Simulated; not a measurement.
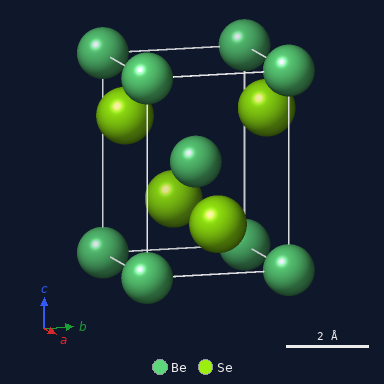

This spheres-only model is shown slightly off an axis. The conventional unit cell is drawn as a box.

BeSe, space group I-4m2 (No. 119), a = 3.650 Å, b = 3.650 Å, c = 4.989 Å, α = 90.00°, β = 90.00°, γ = 90.00°. The model was built from a structure based on an entry of the Crystallography Open Database. The cell was then strained or its atoms displaced on purpose. It was run through an electronic-structure code as a DFT input.

This one geometry was computed with an electronic-structure code (DFT, plane waves, PAW) at three levels of theory: PBE, r2SCAN and HSE06. It was relaxed with r2SCAN and then strained.

How does the band gap change with the level of theory?

Answer. PBE: a gap of 2.31 eV, indirect; r2SCAN: a gap of 2.77 eV, indirect; HSE06: a gap of 3.13 eV, indirect.

Collect the results in a table.

Answer.
| level | cutoff (eV) | k-mesh of the run's cell | gap (eV) | pressure (GPa) |
| --- | --- | --- | --- | --- |
| PBE | 420 | 8×8×8 | 2.31 | 3.5 |
| r2SCAN | 500 | 8×8×8 | 2.77 | 2.9 |
| HSE06 | 420 | 6×6×6 | 3.13 | 2.2 |

Gaps are taken on the k-mesh, the band path or extra points of each run.

Wall time of the runs with 2 atoms in the input: PBE single point, 0.6 s; r2SCAN single point, 1.2 s; HSE06 single point, 13 s. They ran on 4 threads of Intel Xeon 6975P-C (Granite Rapids). This isn't a like-for-like benchmark. The hosts were shared, and the program was a development build.
